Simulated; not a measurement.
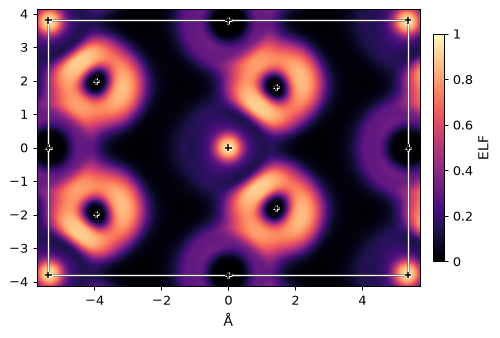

The ELF on a plane through atoms (crosses mark nuclei in the plane).

Level of theory: DFT, PBE0, plane waves, PAW.

Candidates:
A. SiC, a = 4.36 Å, b = 4.36 Å, c = 4.36 Å, α = 90.00°, β = 90.00°, γ = 90.00°. Space group F-43m; started from the zincblende prototype, which need not be the ambient phase.
B. Cu3SbS4, a = 5.37 Å, b = 5.37 Å, c = 10.75 Å, α = 90.00°, β = 90.00°, γ = 90.00°. Space group I-42m; started from the measured structure prototype, which need not be the ambient phase; not relaxed (largest force 0.7 eV/Å); computed without spin polarisation.

Q: Which candidate gave the map?

A: Candidate B: Cu3SbS4 on the (110) plane of the conventional cell, which holds Cu, Sb and S. Cu–S (2.30 Å): the ELF peaks at about 0.90 in the valence shell of S, 0.8 Å from its nucleus, and is about 0.45 at the midpoint. Sb–S (2.44 Å): the ELF peaks at about 0.80 in the valence shell of S, 0.9 Å from its nucleus, and is about 0.65 at the midpoint.

Cost: of two timed runs behind this (PBE0 single point; inputs of 2 to 8 atoms), the shorter needed 24 s of wall time and the longer 2.7 min, on 4 threads of Arm Neoverse N1 or Arm Neoverse V2. The hosts were shared, so the times are rough. The program was a development build.
